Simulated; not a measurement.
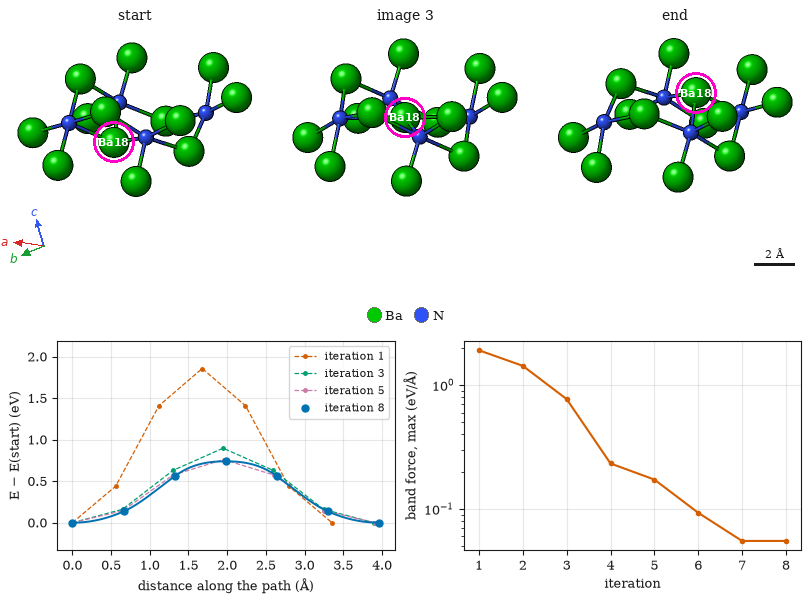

A nudged-elastic-band calculation for a defect cell of composition Ba₁₅N₈ (23 atoms in the cell). Images are numbered from 0 (start) to 6 (end). The plot follows the band through its iterations. Style: ball-and-stick. Shown: the atoms within 5.3 Å of the middle of the path, from a free direction. The moving atom is ringed, with any periodic copies. Bonds to atoms that aren't drawn are left out.

Method: DFT PBE, scalar-relativistic, plane waves, PAW. Settings: plane-wave cutoff 420 eV; k-point mesh 2 × 2 × 2; Gaussian smearing 0.05 eV; 5 movable images; climbing image.

Q: Did the band converge, and can the barrier be trusted?

A: The run is converged, with reservations. The band converged in 8 iterations. The largest component of the band force went from 1.9 to 0.055 eV/Å. The climbing image converged on the top of the path. Its curvatures weren't checked. The first iteration put the highest image at 1.86 eV. The two ends have the same energy, and the highest point, image 3, lies 0.74 eV above the start.

Limits of the set-up: the periodic images lie only 8.1 Å apart, so the values are limited by the cell's size.

Cost: 8.1 min on 8 threads of Arm Neoverse V2 (shared host), peak memory 7.1 GiB.
